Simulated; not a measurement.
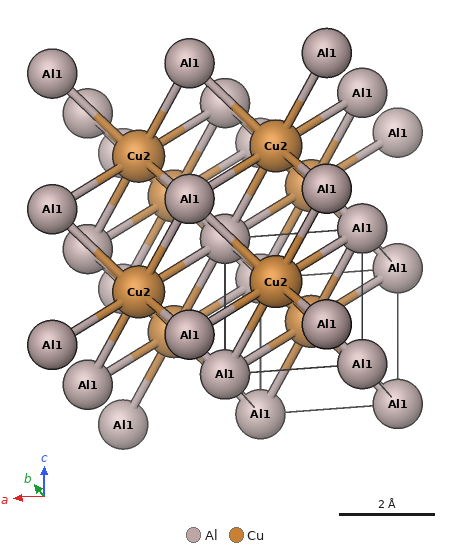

The starting point is a symmetric starting cell of AlCu. A ball-and-stick model of the cell of the calculation, repeated 2 × 2 × 2 with one cell outlined, seen from a free direction.

The calculation used DFT PBEsol, scalar-relativistic, plane waves, PAW. Settings: plane-wave cutoff 420 eV; k-point mesh 14 × 14 × 14; occupations gaussian; smearing width 0.1 eV; no spin polarisation.

Change: All lengths are scaled by −2.4 % (volume −7.2 %), the atoms keeping their fractional coordinates. No relaxation follows. The starting cell wasn't computed here and needn't be at equilibrium, so the pressure needn't be due to the change alone.

Input
```yaml
crystal:
  lattice:
    - [2.9241899299, 0.0, 0.0]
    - [0.0, 2.9241899299, 0.0]
    - [0.0, 0.0, 2.9241899299]
  atoms:
    - { symbol: Al, position: [0.0, 0.0, 0.0] }
    - { symbol: Cu, position: [0.5, 0.5, 0.5] }
basis:
  ecutwfc: 420
kpoints:
  mp_grid: { grid: [14, 14, 14] }
hamiltonian:
  xc: pbesol
scf:
  occupations: { method: gaussian, width: 0.1 }
output:
  forces: true
  stress: true
  eigenvalues: true
```

> What does the calculation give for the changed structure?

Near-neighbour distances before and after: Al–Cu 2.596 → 2.532 Å. The space group stays Pm-3m (No. 221). The pressure is 4.5 GPa (not all of it need come from the change, since the unchanged cell can be under pressure at this level too). All forces vanish by symmetry.

Drawn alike, the variant:

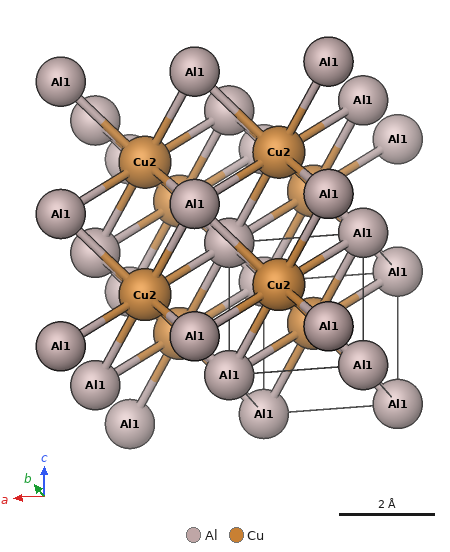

Timing: the PBEsol single point behind this (2 atoms in its input) took 1.9 s of wall time on one thread (processor not recorded). The program was a development build.
